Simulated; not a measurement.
Input file:

```
crystal:
  lattice:
    - [0.0, 2.6945131952, 2.6945131952]
    - [2.6945131952, 0.0, 2.6945131952]
    - [2.6945131952, 2.6945131952, 0.0]
  atoms:
    - { symbol: Zn, position: [0.0, 0.0, 0.0] }
    - { symbol: S, position: [0.6943313173, 0.6943313173, 0.7269412766] }
basis:
  ecutwfc: 500
kpoints:
  mp_grid: { grid: [8, 8, 8] }
hamiltonian:
  xc: r2scan
scf:
  occupations: { method: gaussian, width: 0.05 }
output:
  forces: true
  stress: true
  eigenvalues: true
  write_density: true
  write_potential: true
  elf: true
  volumetric_format: npy
```

Launched as:

```sh
dft run input.yaml --threads 2 --pin off --max-ram 5120MiB --backend cpu --events-out ev --progress --plain --runs-dir out
```

Below, planes, directions and counts refer to the conventional cell (a = 6.60 Å, b = 3.81 Å, c = 3.81 Å, α = 90.00°, β = 125.26°, γ = 90.00°).

Space group Cm; changed on purpose from its base cell (atom 2 (S) moved by (-0.300, -0.300) A along [1 1 0] and z); not relaxed (largest force 1.1 eV/Å); computed pressure about 3 GPa in this cell.

These are results of DFT r2SCAN, scalar-relativistic, plane waves, PAW, not measurements.

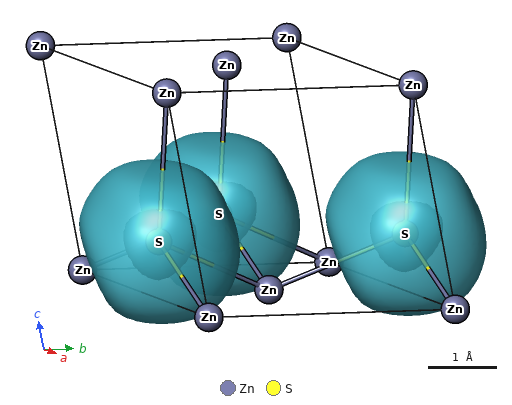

ZnS. Isosurface of the electron localisation function at 0.65 (cyan), seen slightly off an axis. Core shells and regions of very low density are left out. Sticks mark near contacts.

In a PAW calculation such maps are meaningful between the atoms, not at the nuclei.

Q: Identify the bonds, lone pairs and shells in this picture.

A: The surface consists of two regions wrapped around S (the valence shell of each), counted in one cell of 4 atoms. Regions shared between cells count once.

Values along some short contacts:
Zn–S (2.19 Å): the ELF peaks at about 0.90 in the valence shell of S, 0.8 Å from its nucleus, and is about 0.60 at the midpoint. Zn–S (2.30 Å): the ELF peaks at about 0.90 in the valence shell of S, 0.8 Å from its nucleus, and is about 0.60 at the midpoint.

Time and hardware: the r2SCAN single point behind this (2 atoms in its input) took 7.5 s of wall time on 2 threads of AMD EPYC 7R43 (Zen 3), with a peak memory of 0.58 GiB. The host was shared with other jobs. The program was a development build.
